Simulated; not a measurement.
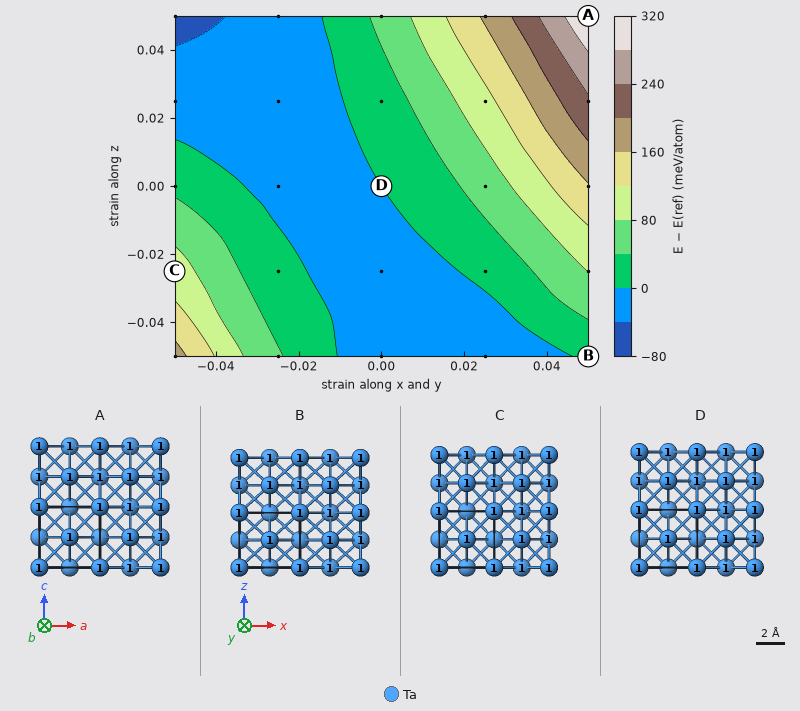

Solid Ta (Fm-3m): the cell is strained equally along x and y and separately along z, with the atoms kept at their fractional coordinates. x, y and z are the Cartesian axes of the input. The map is interpolated between the computed points (dots). The lettered frames are marked on it. Style: ball-and-stick. Shown: the conventional cell (4 times the calculation's cell), repeated 2 × 1 × 2 with one cell outlined, along the b axis. Lengths and directions refer to the drawn axes.

These are results of DFT PBEsol, scalar-relativistic, plane waves, PAW, not measurements. Set-up: plane-wave cutoff 420 eV; k-point mesh 20 × 20 × 20; occupations gaussian; smearing width 0.15 eV; no spin polarisation. Energies (free energies at the smearing named) are counted from the cell as listed in its source, which wasn't relaxed.

Describe the energy landscape.

In pairs of (strain along x and y; strain along z): the lowest computed point lies at (−0.050, 0.050) (−53 meV/atom), the highest at (0.050, 0.050) (316 meV/atom). It lies on the edge of the grid, so the true minimum may be outside the range scanned. The pressure runs from −25.7 GPa at (0.050, 0.050) to 31.2 GPa at (−0.050, −0.050). The frames lie at A (0.050, 0.050): 316 meV/atom, B (0.050, −0.050): 6 meV/atom, C (−0.050, −0.025): 98 meV/atom, D (0.000, 0.000): 0 meV/atom.

The computed points:

Rows: strain along x and y; columns: strain along z; values in meV/atom.

```csv
,−0.050,−0.025,0.000,0.025,0.050
−0.050,176,98,32,−18,−53
−0.025,44,13,−10,−23,−24
0.000,−24,−14,0,21,51
0.025,−35,11,58,109,166
0.050,6,81,157,235,316
```

Cost: 25 of the runs behind this (PBEsol single point) needed 2.6 to 11 s of wall time each (median 7.8 s), on one thread of Arm Neoverse V1. Launch command: `dft run input.yaml --threads 1 --pin off --max-ram 2560MiB --backend cpu --events-out ev --progress --plain --runs-dir out`. The hosts were shared, and the program was a development build.
